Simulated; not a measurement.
**MnAs: density, localisation and related maps**

```yaml
crystal:
  lattice:
    - [5.50342, 0.00000, 0.00000]
    - [0.00000, 0.00000, -5.50342]
    - [0.00000, 5.50342, 0.00000]
  atoms:
    - { symbol: Mn, position: [0.50000, 0.50000, 0.00000] }
    - { symbol: Mn, position: [0.00000, 0.50000, 0.50000] }
    - { symbol: Mn, position: [0.00000, 0.00000, 0.00000] }
    - { symbol: Mn, position: [0.50000, 0.00000, 0.50000] }
    - { symbol: As, position: [0.75000, 0.75000, 0.25000] }
    - { symbol: As, position: [0.25000, 0.75000, 0.75000] }
    - { symbol: As, position: [0.25000, 0.25000, 0.25000] }
    - { symbol: As, position: [0.75000, 0.25000, 0.75000] }
```

Space group F-43m; spin-polarised.

Computed with DFT PBEsol, scalar-relativistic, plane waves, PAW.

Core electrons are frozen (PAW), and the valence fields are smoothed inside the atomic spheres.

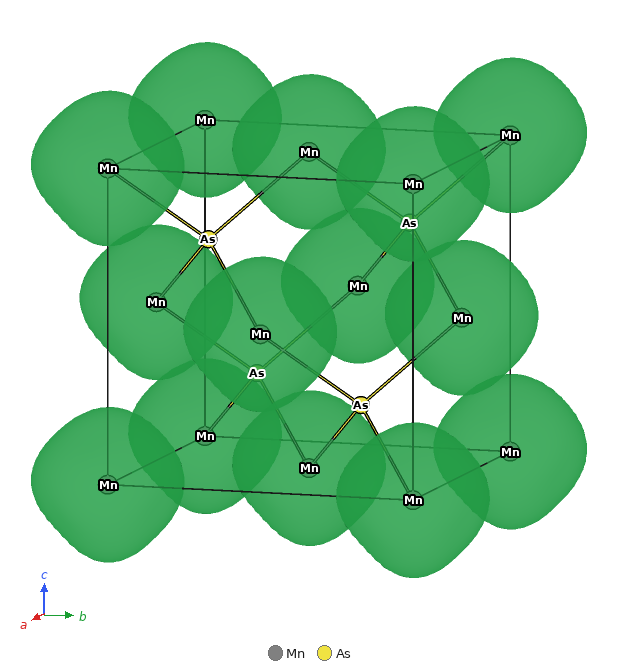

Figure 1. Isosurface of the spin density at +0.04 e/Å³ (green), seen slightly off an axis. Sticks mark near contacts.

Q: Where is the spin, and how is it ordered?

A: The largest spin moments sit on Mn: +3.2 μB (×4) in one cell of 8 atoms, with smaller moments on other sites: As (up to −0.13 μB): parallel main moments, as the calculation's own cell holds one site of this kind. The cell of the calculation (2 atoms) carries 3.3 μB of net spin moment.

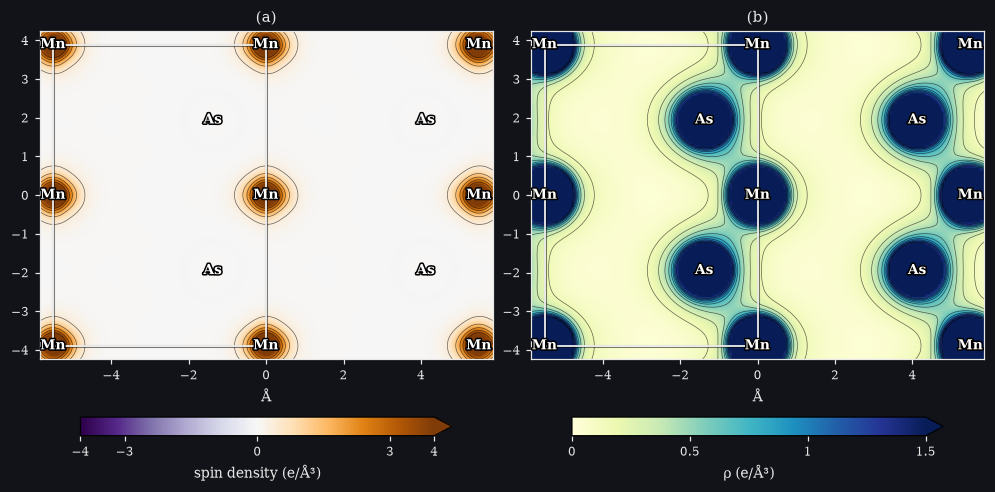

Figure 2. (a) spin density; (b) valence charge density (pseudo) on the (011) plane of the conventional cell.

Q: Describe what can be read from this map.

A: The plane passes through Mn and As nuclei.
Mn–As (2.38 Å): ρ is about 0.52 e/Å³ halfway.
Between the atoms the lowest density in this plane is 0.03 e/Å³.

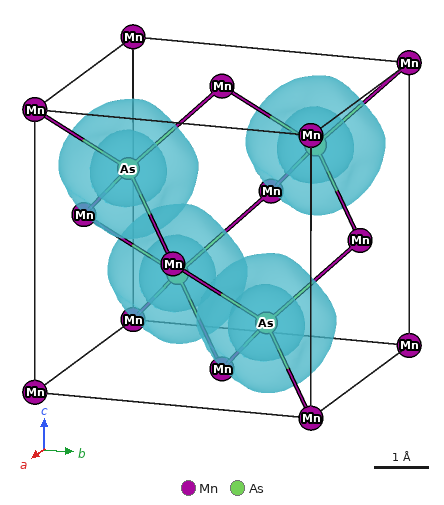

Figure 3. Isosurface of the electron localisation function at 0.6 (cyan), seen slightly off an axis. Only the valence region is drawn (cores and ρ < 0.01 e/Å³ removed). Sticks mark near contacts.

Q: Identify the bonds, lone pairs and shells in this picture.

A: The surface consists of four regions wrapped around As (the valence shell of each), counted in one cell of 8 atoms. Any copies at cell faces, edges or corners count once. Along the contacts the grid gives the following. Mn–As (2.38 Å): the ELF is about 0.55 at the midpoint.

Q: Does the calculation make it a metal, or give it a gap?

A: It is metallic or semimetallic at this level of theory: no gap opens.

Time and hardware: the PBEsol cell relaxation behind this (2 atoms in its input) needed 2.2 min of wall time on one thread of Arm Neoverse V1, with a peak memory of 0.47 GiB. Command: `dft run input.yaml --threads 1 --pin off --max-ram 2560MiB --backend cpu --events-out ev --progress --plain --runs-dir out`. The host was shared, so the time is rough. The program was a development build.
